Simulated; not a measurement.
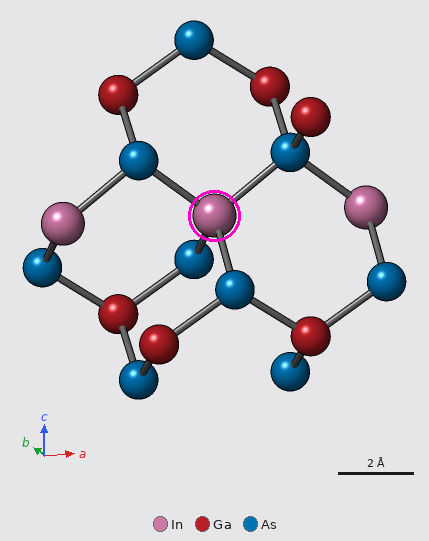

Perfect InGaAs2. Style: ball-and-stick. Shown: the atoms within 5.4 Å of one point, in a slice 5.0 Å thick across the line of sight, slightly off an axis.

These are results of an electronic-structure code, DFT PBE, scalar-relativistic, plane waves, PAW, not measurements. Settings: plane-wave cutoff 420 eV; k-point mesh 3 × 3 × 3; occupations gaussian; smearing width 0.1 eV; no spin polarisation. The cell is small and the k-mesh coarse, so the numbers are rough. The axes drawn are those of the host's conventional cell.

An indium atom is replaced by titanium at the ringed place, in charge state 0. The supercell has 32 sites, and the atoms are relaxed at the host's cell.

**How do the neighbours respond?**

In the host the In atom has 4 As at 2.65 Å; the Ti atom ends with 4 As at 2.52 Å. Of the host's atoms, an arsenic atom moves furthest from its site, by 0.14 Å. Relaxing the atoms from the host's sites lowers the energy by 0.28 eV. At a tolerance of 0.02 Å the relaxed supercell has space group I-42m.

The relaxed defect, seen from the same direction:

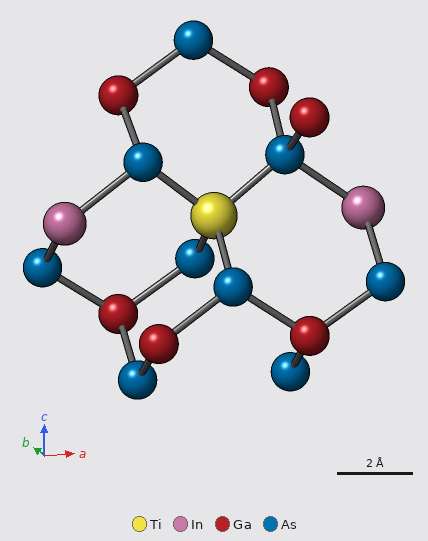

Wall times with 32 atoms in the input, where recorded: PBE single point, 57 s on 4 threads of Intel Xeon Platinum 8259CL (Skylake/Cascade Lake); PBE relaxation, 3.6 min on 4 threads of AMD EPYC 7B13 (Zen 3). This isn't a like-for-like benchmark. The machines were shared with other jobs. The program was a development build.
